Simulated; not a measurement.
The structure in question:

```
Al Ga N
1.0
     4.53920    0.00000    0.00000
     0.00000    4.53920    0.00000
     0.00000    0.00000    4.53920
Al Ga N
3 1 4
Direct
  0.50000 0.50000 0.00000
  0.50000 0.00000 0.50000
  0.00000 0.50000 0.50000
  0.00000 0.00000 0.00000
  0.74471 0.74471 0.25529
  0.74471 0.25529 0.74471
  0.25529 0.74471 0.74471
  0.25529 0.25529 0.25529
```

What crystal do these data define?

Chemical formula Al$_{3}$GaN$_{4}$. Its lattice is primitive cubic, its space group P-43m (No. 215). One cell contains 3 Al, 1 Ga, 4 N, 8 atoms in all. Al is linked to four N in a tetrahedral arrangement at 1.95 Å. The Ga atoms are each bonded to four N in a tetrahedral arrangement at 2.01 Å. Each N atom is coordinated by three Al and one Ga in a tetrahedral arrangement (1.95 Å to Al, 2.01 Å to Ga). The bonds build a three-dimensional framework.

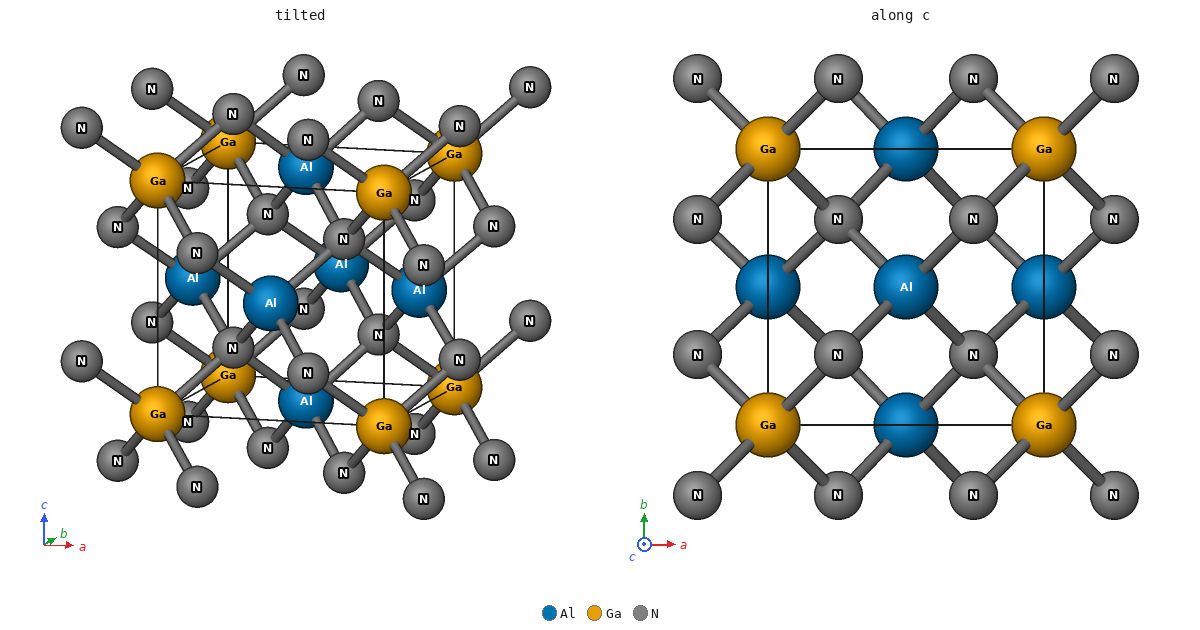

Figure: ball-and-stick view slightly off an axis and along the c axis. The box is the conventional unit cell; atoms on or close to its faces, edges and corners are drawn wherever they repeat. Some neighbours outside the box are added. Colours: aluminium blue, gallium orange, nitrogen grey.

The initial geometry was a structure listed in the Materials Project. Later steps of the study changed the cell or its atoms. The atoms were relaxed in a fixed cell with DFT PBEsol, scalar-relativistic, plane waves, PAW.

At this level of theory the cell isn't at rest (stretched, at -15 GPa), so its distances can differ from those at equilibrium, the more so the softer the solid.

The PBEsol relaxation behind this (8 atoms in its input) took 5.9 s (wall time) on 2 threads of Arm Neoverse V1, with a peak memory of 0.35 GiB. Command: `dft run input.yaml --threads 2 --pin off --max-ram 5120MiB --backend cpu --events-out ev --progress --plain --runs-dir out`. The host was shared with other jobs. The program was a development build.
